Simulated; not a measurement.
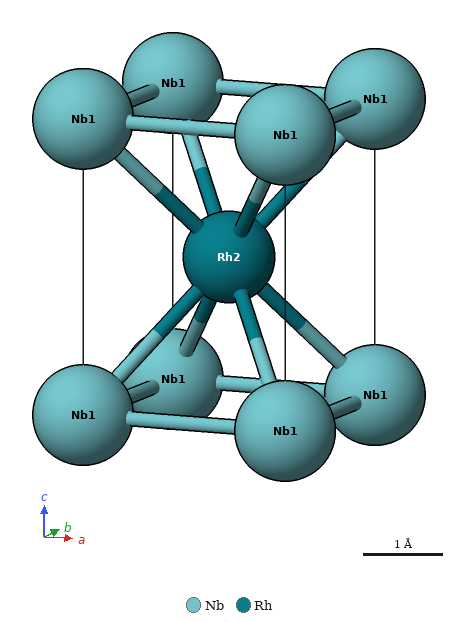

The structure as given in the input (ball-and-stick view of the cell of the calculation, seen slightly off an axis; atoms are numbered from 1 in the order of the input).

**NbRh: a changed input and its effect**

System: NbRh (P4/mmm, 2 atoms in the cell).
Method of run 1: DFT, PBE, plane waves, PAW, no spin polarisation.

The structure derives from an entry of the Crystallography Open Database. Text and figures count atoms from 1; the logs count them from 0 in places.

### The input, run 1
```yaml
crystal:
  lattice:
    - [2.798724261, 0.0, 0.0]
    - [0.0, 2.798724261, 0.0]
    - [0.0, 0.0, 3.8103799786]
  atoms:
    - { symbol: Nb, position: [0.0, 0.0, 0.0] }
    - { symbol: Rh, position: [0.5, 0.5, 0.5] }
basis:
  ecutwfc: 420
kpoints:
  mp_grid: { grid: [14, 14, 12] }
hamiltonian:
  xc: pbe
scf:
  occupations: { method: gaussian, width: 0.1 }
  n_extra_bands: 16
output:
  forces: true
  eigenvalues: true
  stress: true
```

Launched with:
```bash
dft run input.yaml --threads 1 --pin off --max-ram 2560MiB --backend cpu --events-out ev --progress --plain --runs-dir out
```

Hardware: 1 thread of Arm Neoverse V1, 112 GiB of memory available, shared host.

### Output, shortened to warnings, some set-up lines, iterations and results (run 1)
```
Basis set: ecut = 420 eV, 601 PW (Γ), exchange–correlation on 40×40×54 points (8 copies of the dense FFT grid, shifted against one another)
Symmetry: 16 space group operations
k-points: 252 of 2352
Initial density: superposition of atomic densities (neutral atoms: chi_scale 0, normalization atom), corrected by the library's trained network
[...]
SCF iter   1: F=—  HF=-10955.937354 eV  |F-HF|=—  |Δ(HF+E_count)|=         —  Δρ=9.53e-3  dr2=4.01e-2  ethr=1.77e-3  ⟨swp⟩=4.7  Hψ=32422  notcnv=0  defer=743
SCF iter   2: F=—  HF=-10955.935955 eV  |F-HF|=—  |Δ(HF+E_count)|=   1.40e-3  Δρ=6.30e-3  dr2=2.13e-2  ethr=1.34e-4  ⟨swp⟩=1.0  Hψ=9828  notcnv=0  defer=1131
SCF iter   3: F=—  HF=-10955.933654 eV  |F-HF|=—  |Δ(HF+E_count)|=   2.30e-3  Δρ=1.03e-3  dr2=4.32e-4  ethr=7.10e-5  ⟨swp⟩=1.0  Hψ=5102  notcnv=0  defer=1131
SCF iter   4: F=—  HF=-10955.933614 eV  |F-HF|=—  |Δ(HF+E_count)|=   4.03e-5  Δρ=2.49e-4  dr2=1.29e-5  ethr=1.44e-6  ⟨swp⟩=2.1  Hψ=6507  notcnv=0  defer=1131
SCF iter   5: F=—  HF=-10955.933621 eV  |F-HF|=—  |Δ(HF+E_count)|=   6.43e-6  Δρ=6.59e-5  dr2=5.16e-7  ethr=4.30e-8  ⟨swp⟩=2.1  Hψ=7259  notcnv=0  defer=1131
SCF iter   6: F=-10955.933621 eV  HF=-10955.933621 eV  |F-HF|=7.86e-10  |Δ(HF+E_count)|=   5.57e-8  Δρ=7.10e-6  dr2=3.93e-9  ethr=3.33e-10  ⟨swp⟩=9.0  Hψ=41793  notcnv=0
SCF 1 converged in 6 iterations: F = -10955.933621 eV  dr2 = 3.93e-9
SCF converged after 6 iterations
Free energy (F): -10955.933621 eV
Harris-Foulkes:  -10955.933621 eV  (|F-HF|=7.86e-10)
Internal energy: -10955.925077 eV  (E = F + TS)
E sigma→0 (E₀):  -10955.929349 eV
Entropy (-TS):   -0.008544 eV (-4.272 meV/atom)
Fermi energy:    21.421657 eV
--- Per-component energies (eV) ---
  E_band       = -127.489264
  E_kinetic    = 973.362833
  E_local      = -2314.353770  (includes V_loc(G=0)·N_el)
  E_nonlocal   = 473.461144
  E_hartree    = 806.883802
  E_xc         = -399.898959
  E_vxc        = -494.824243  (∫ρ·V_xc dr)
  E_paw        = -6660.317464  (= ΣΔE_a)
  E_vpaw       = -378.904905  (= ΣTr[D̂ρ^β])
  E_aug_tail   = 0.000869  (compensation charges beyond the density's cutoff)
  E_ewald      = -3835.063533
  E_smearing   = -0.008544  (= −TS)
  E_closure    = -0.000000  (closes the sum)
  Σ components = -10955.933621   (vs F -10955.933621, Δ=0.00e0)
--- Forces (eV/Å), atoms counted from 1 ---
  atom   1  Nb    -0.00000000     0.00000000     0.00000000
  atom   2  Rh     0.00000000    -0.00000000    -0.00000000
  max |Σ_I F_I| component: 1.12e-28 eV/Å
--- Stress (GPa, compression-positive) ---
       15.525198      -0.000000       0.000000
       -0.000000      15.525198      -0.000000
        0.000000      -0.000000      15.528117
  P = ⅓ Tr σ = 15.5262 GPa (155.262 kbar)
```

The input of run 2 differs as follows (lines with − go, lines with + come):
```diff
-    - [2.798724261, 0.0, 0.0]
-    - [0.0, 2.798724261, 0.0]
-    - [0.0, 0.0, 3.8103799786]
+    - [2.8630154168, 0.0, 0.0]
+    - [0.0, 2.8630154168, 0.0]
+    - [0.0, 0.0, 3.873586734]
-  n_extra_bands: 16
+  algorithm: density_mixing
```

How does run 2 compare with run 1?

With the same functional and potentials, run 2 lies 43.5 meV per atom lower. The pressure goes from 15.53 to −0.04 GPa. The volume per atom goes from 14.92 to 15.88 Å³. The number of SCF iterations is the same. The plane waves at Γ go from 601 to 625.

### Output, shortened to warnings, some set-up lines, iterations and results (run 2)
```
Basis set: ecut = 420 eV, 625 PW (Γ), exchange–correlation on 40×40×54 points (8 copies of the dense FFT grid, shifted against one another)
Symmetry: 16 space group operations
k-points: 252 of 2352
Initial density: superposition of atomic densities (neutral atoms: chi_scale 0, normalization atom), corrected by the library's trained network
[...]
SCF iter   1: F=—  HF=-10956.024833 eV  |F-HF|=—  |Δ(HF+E_count)|=         —  Δρ=1.04e-2  dr2=5.15e-2  ethr=1.77e-3  ⟨swp⟩=4.3  Hψ=19181  notcnv=0
SCF iter   2: F=—  HF=-10956.023241 eV  |F-HF|=—  |Δ(HF+E_count)|=   1.59e-3  Δρ=6.60e-3  dr2=2.51e-2  ethr=1.72e-4  ⟨swp⟩=1.0  Hψ=6804  notcnv=0
SCF iter   3: F=—  HF=-10956.020747 eV  |F-HF|=—  |Δ(HF+E_count)|=   2.49e-3  Δρ=1.24e-3  dr2=5.90e-4  ethr=8.37e-5  ⟨swp⟩=1.2  Hψ=4789  notcnv=0
SCF iter   4: F=—  HF=-10956.020679 eV  |F-HF|=—  |Δ(HF+E_count)|=   6.75e-5  Δρ=3.33e-4  dr2=1.80e-5  ethr=1.97e-6  ⟨swp⟩=2.0  Hψ=6303  notcnv=0
SCF iter   5: F=—  HF=-10956.020689 eV  |F-HF|=—  |Δ(HF+E_count)|=   9.63e-6  Δρ=8.14e-5  dr2=9.08e-7  ethr=6.01e-8  ⟨swp⟩=2.0  Hψ=7772  notcnv=0
SCF iter   6: F=-10956.020689 eV  HF=-10956.020689 eV  |F-HF|=9.02e-10  |Δ(HF+E_count)|=   2.47e-8  Δρ=9.83e-6  dr2=1.38e-8  ethr=3.33e-10  ⟨swp⟩=5.3  Hψ=20997  notcnv=0
SCF 1 converged in 6 iterations: F = -10956.020689 eV  dr2 = 1.38e-8
SCF converged after 6 iterations
Free energy (F): -10956.020689 eV
Harris-Foulkes:  -10956.020689 eV  (|F-HF|=9.02e-10)
Internal energy: -10956.011111 eV  (E = F + TS)
E sigma→0 (E₀):  -10956.015900 eV
Entropy (-TS):   -0.009578 eV (-4.789 meV/atom)
Fermi energy:    19.907298 eV
--- Per-component energies (eV) ---
  E_band       = -170.140334
  E_kinetic    = 968.222625
  E_local      = -2424.003990  (includes V_loc(G=0)·N_el)
  E_nonlocal   = 473.051664
  E_hartree    = 841.666441
  E_xc         = -398.093063
  E_vxc        = -492.371215  (∫ρ·V_xc dr)
  E_paw        = -6659.953019  (= ΣΔE_a)
  E_vpaw       = -378.377024  (= ΣTr[D̂ρ^β])
  E_aug_tail   = 0.000894  (compensation charges beyond the density's cutoff)
  E_ewald      = -3756.902663
  E_smearing   = -0.009578  (= −TS)
  E_closure    = -0.000000  (closes the sum)
  Σ components = -10956.020689   (vs F -10956.020689, Δ=0.00e0)
--- Forces (eV/Å), atoms counted from 1 ---
  atom   1  Nb    -0.00000000     0.00000000     0.00000000
  atom   2  Rh     0.00000000    -0.00000000    -0.00000000
  max |Σ_I F_I| component: 1.43e-28 eV/Å
--- Stress (GPa, compression-positive) ---
       -0.031603      -0.000000       0.000000
       -0.000000      -0.031603      -0.000000
        0.000000      -0.000000      -0.046717
  P = ⅓ Tr σ = -0.0366 GPa (-0.366 kbar)
```

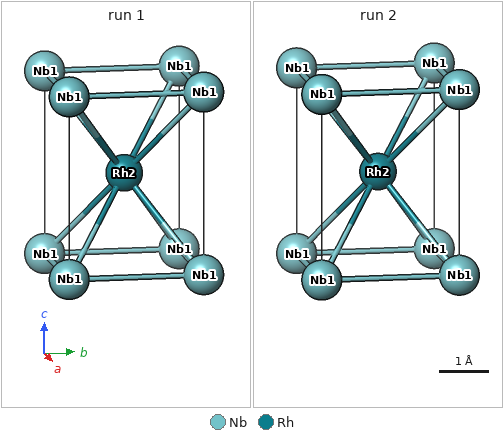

The two input geometries at one scale (ball-and-stick view of the cell of the calculation, seen slightly off an axis). The atoms keep their places relative to the cell (all moves are under 0.005 Å). The volume changes by +6.4 %, with a = b 2.799 → 2.863 Å (+2.3 %), c 3.810 → 3.874 Å (+1.7 %). Among the contacts that change: Nb1–Nb1 2.799 → 2.863 Å, Rh2–Rh2 2.799 → 2.863 Å, Nb1–Rh2 2.747 → 2.802 Å.

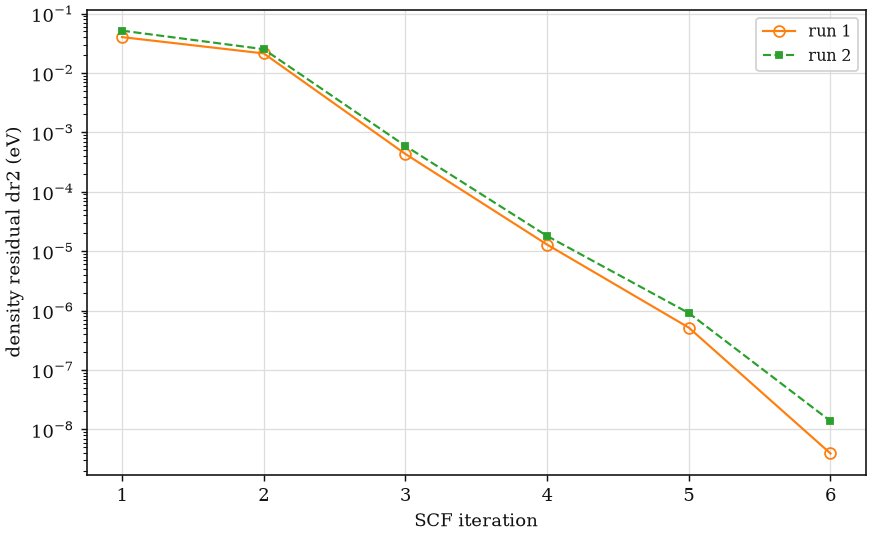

Convergence of the two runs: density residual dr2 against the SCF iteration. Run 1 takes 6 iterations in all, and run 2 takes 6.

### The two runs side by side

| quantity | run 1 | run 2 |
| --- | --- | --- |
| outcome | converged | converged |
| free energy per atom (eV) | −5477.9668 | −5478.0103 |
| energy per atom, smearing taken to zero (eV) | −5477.9647 | −5478.0079 |
| gap on the mesh (eV) | 0.00 | 0.00 |
| pressure (GPa) | 15.53 | −0.04 |
| volume per atom (Å³) | 14.92 | 15.88 |
| largest force (eV/Å) | 0.000 | 0.000 |
| SCF iterations | 6 | 6 |
| irreducible k-points | 252 | 252 |
| plane waves at Γ | 601 | 625 |
| wall time (shared host) | 9.6 s | 7.7 s |

For run 1: The cell is under a pressure of 15.5 GPa at this level, so it is not at its equilibrium volume.
